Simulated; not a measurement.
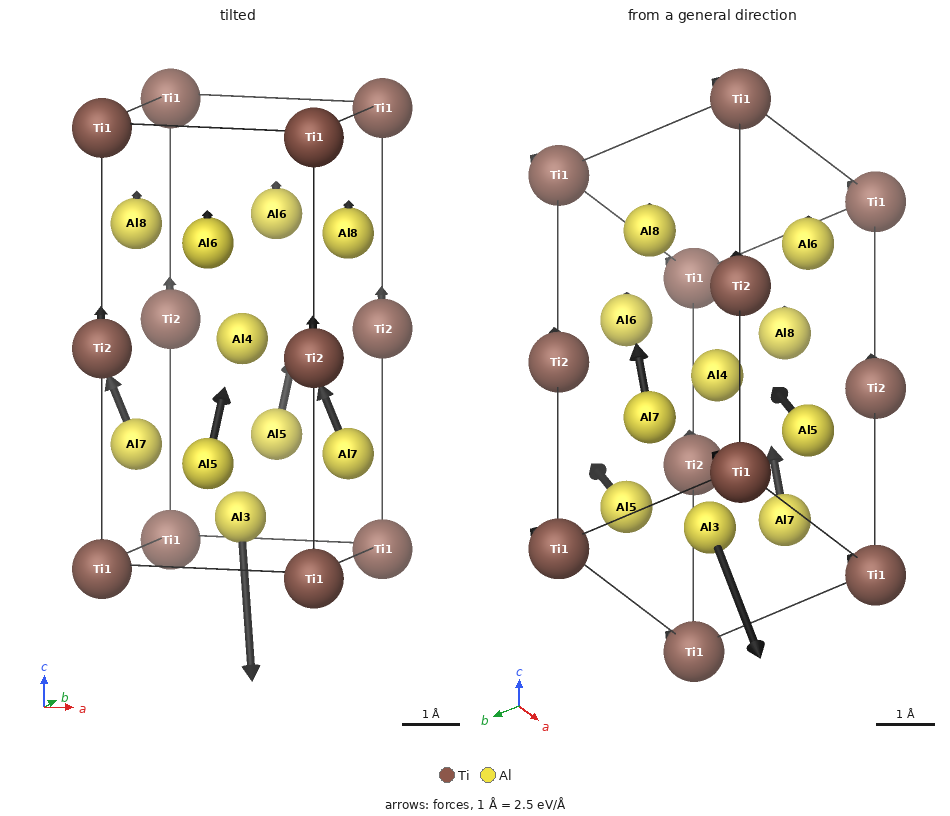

The crystal in a spheres-only representation, seen slightly off an axis and from a general direction. The lines enclose the simulation cell; boundary atoms appear with their images. The arrows are the computed forces on the atoms.

System: TiAl$_{3}$. All computed values are from DFT r2SCAN, scalar-relativistic, plane waves, PAW. Settings: a kinetic-energy cutoff of 500 eV, an 8×8×4 k-point grid, Gaussian smearing of 0.15 eV, no spin polarisation.

Question: Is the structure at a minimum of the energy?

Answer: No. The atoms still feel forces of up to about 6.4 eV/Å, far above a usual threshold of 0.01 to 0.03 eV/Å.

Question: Where does the largest force act?

Answer: Al3, about 6.4 eV/Å.

The initial geometry was a structure listed in the Materials Project. The cell was then strained or its atoms displaced on purpose. It went into a calculation with the program.

Cost: the r2SCAN single point behind this (8 atoms in its input) needed 48 s (wall time) on 2 threads of Arm Neoverse V2, with a peak memory of 0.83 GiB. The host was shared with other jobs. The program was a development build.
